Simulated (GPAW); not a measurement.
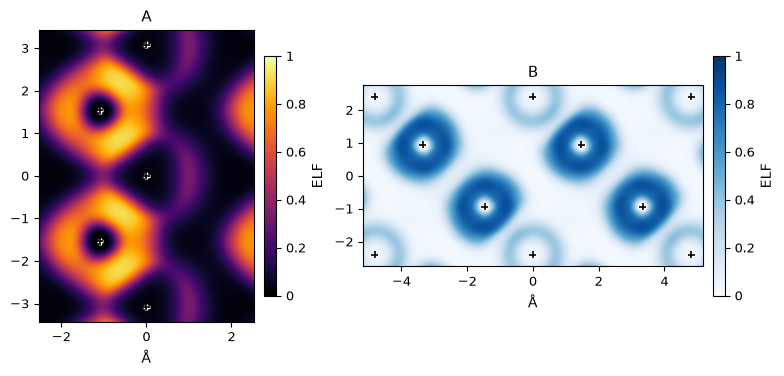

The electron localisation function of 2 systems, each on a plane through atoms (crosses mark nuclei in the plane).

Level of theory: GPAW 26.7.0, Kohn-Sham DFT of a periodic cell, LDA, PAW data sets made by gpaw-setup for the functional.

System 1: SiC, the (101) plane of the conventional cell. Space group F-43m; computed pressure about −3 GPa in this cell.

```yaml
crystal:
  lattice:
    - [4.35800, 0.00000, 0.00000]
    - [0.00000, 0.00000, -4.35800]
    - [0.00000, 4.35800, 0.00000]
  atoms:
    - { symbol: Si, position: [0.50000, 0.50000, 0.00000] }
    - { symbol: Si, position: [0.00000, 0.50000, 0.50000] }
    - { symbol: Si, position: [0.00000, 0.00000, 0.00000] }
    - { symbol: Si, position: [0.50000, 0.00000, 0.50000] }
    - { symbol: C, position: [0.75000, 0.75000, 0.25000] }
    - { symbol: C, position: [0.25000, 0.75000, 0.75000] }
    - { symbol: C, position: [0.25000, 0.25000, 0.25000] }
    - { symbol: C, position: [0.75000, 0.25000, 0.75000] }
```

System 2: HfO2, the (001) plane of the conventional cell. Space group P4₂/mnm; a cell that goes back to a database of computed crystals (as listed there, or changed since), not necessarily the ambient phase; computed pressure about −5 GPa in this cell.

Question: Match each panel to its system.

Answer: Panel A is system 1, SiC: the plane holds Si and C. Si–C (1.89 Å): the ELF peaks at about 0.90 between the atoms; a shared electron pair. Panel B is system 2, HfO2: the plane holds Hf and O. Hf–O (2.08 Å): the ELF peaks at about 0.85 in the valence shell of O, 0.6 Å from its nucleus, and drops to about 0.25 between the two atoms: no localised pair shows between them.

Timing: of two timed runs behind this (inputs of 2 to 6 atoms), the shorter needed 4.7 s of wall time and the longer 19 s, on one thread of Arm Neoverse V2 or Intel Xeon 6975P-C (Granite Rapids). The hosts were shared with other jobs, which can slow a run.
